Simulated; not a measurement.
System: Ta.

Calculation: structures of one element relaxed from several starts, energies per atom over the lowest found; plane waves with PAW datasets, scalar-relativistic, 0 K, zero pressure, differences under 4 meV/atom not resolved, mostly without spin and no moment found where it was tried; k meshes differ from cell to cell, which blurs steps of a few meV. Level: PBEsol.

- wave cutoff: 420 eV

The lowest cell of each common structure type is shown, the nine lowest types at most, among those that were run; symmetric cells are held by their symmetry and may be saddle points.

Predict the energies of relaxed structures above the lowest found. The cases: beta-tin; dhcp; simple hexagonal; 9R (Sm type); fcc; omega; bcc; hcp; A15.

The lowest is bcc; among the types shown, next comes A15, from 45.9 meV/atom up. In rising order: bcc (0.0); A15 (45.9); omega (237.3); fcc (267.7); dhcp (275.6); 9R (Sm type) (289.3); hcp (298.5); simple hexagonal (727.6); beta-tin (789.3), in meV/atom.

```
       structure  energy above the lowest (meV/atom)  volume per atom (Å³)
        beta-tin                               789.3                 18.95
            dhcp                               275.6                 18.17
simple hexagonal                               727.6                 19.05
    9R (Sm type)                               289.3                 18.14
             fcc                               267.7                 18.21
           omega                               237.3                 17.99
             bcc                                 0.0                 17.65
             hcp                               298.5                 18.11
             A15                                45.9                 18.12
```

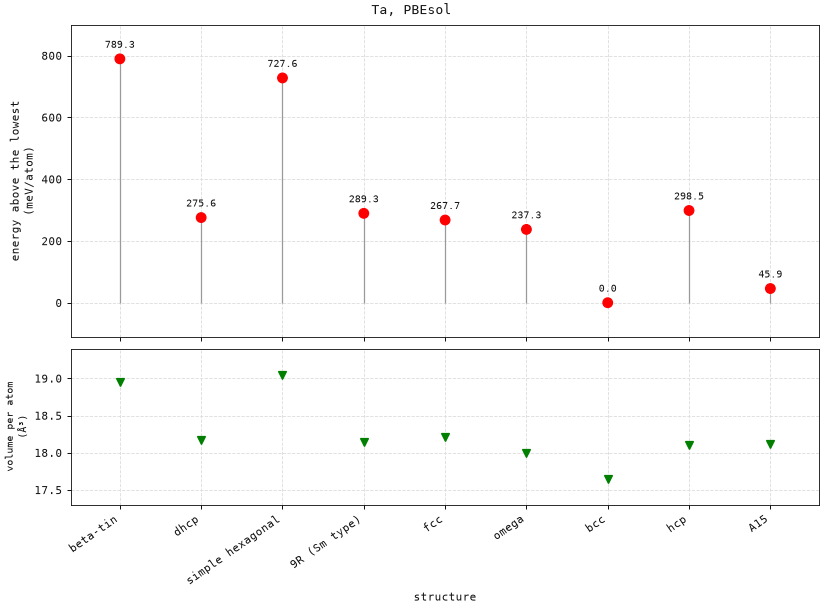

Keep in mind: the lowest cell of this level need not be the phase observed; 2 cells of other types, from 178 meV/atom up, lie in this range and aren't shown; no spin-orbit coupling, which matters for this element.

Run times: 16 timed runs behind this (PBEsol cell relaxation) needed 8.8 s to 3.6 min of wall time each (median 58 s), on one thread of Intel Xeon Platinum 8259CL (Skylake/Cascade Lake), where recorded. Some hosts were shared, and the program was a development build.
